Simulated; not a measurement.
Given this structure:

```
Cd Te
1.0
     6.55579    0.00000    0.00000
     0.00000    6.55579    0.00000
     0.00000    0.00000    6.55579
Cd Te
4 4
Direct
  0.00000 0.00000 0.00000
  0.00000 0.50000 0.50000
  0.50000 0.00000 0.50000
  0.50000 0.50000 0.00000
  0.25000 0.75000 0.25000
  0.25000 0.25000 0.75000
  0.75000 0.75000 0.75000
  0.75000 0.25000 0.25000
```

> Say what kind of structure these coordinates give.

Formula: CdTe. The space group is F-43m (No. 216); the lattice is face-centred cubic. The arrangement is known as zinc blende (sphalerite type). Content of the cell: 4 Cd, 4 Te (Z = 4). The polyhedra are CdTe4 tetrahedra; they share corners. Cd sits among four Te in a tetrahedral arrangement at 2.84 Å. Te is coordinated by four Cd in a tetrahedral arrangement at 2.84 Å. The bonds build a three-dimensional framework.

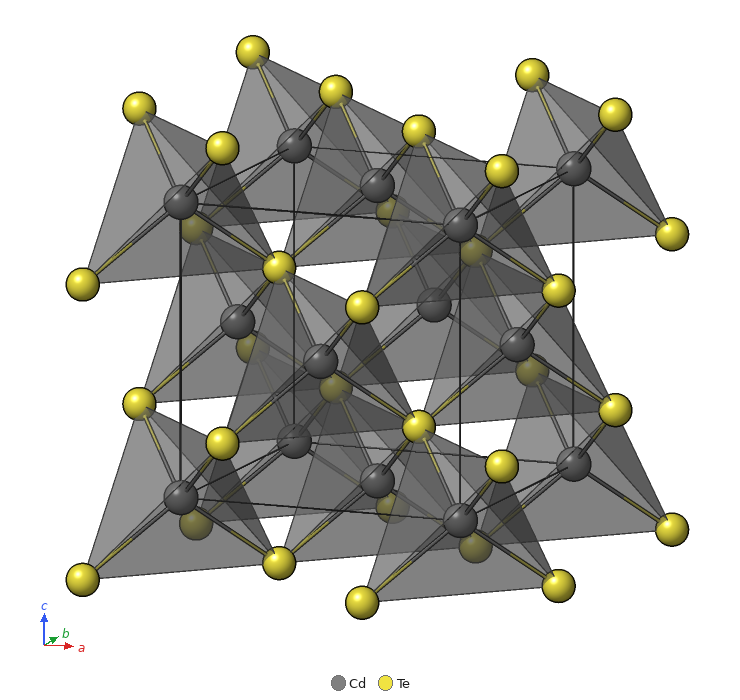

A polyhedral rendering, viewed slightly off an axis. One conventional unit cell is framed, with atoms on its boundary repeated. Some neighbours outside the box are added. Colours: cadmium grey, tellurium yellow.

The initial geometry was a structure as deposited in the Crystallography Open Database. Earlier steps of the study, as a rule a relaxation of our own, may have changed the cell and positions, so they can lie some per cent off the listed ones. It was run through an electronic-structure code as a DFT input.

The r2SCAN phonon run behind this needed 96 s of wall time on 2 threads of Arm Neoverse V2, with a peak memory of 1.1 GiB. Launch command: `dft run input.yaml --threads 2 --pin off --max-ram 5120MiB --backend cpu --events-out ev --progress --plain --runs-dir out`. The host was shared with other jobs. The program was a development build.
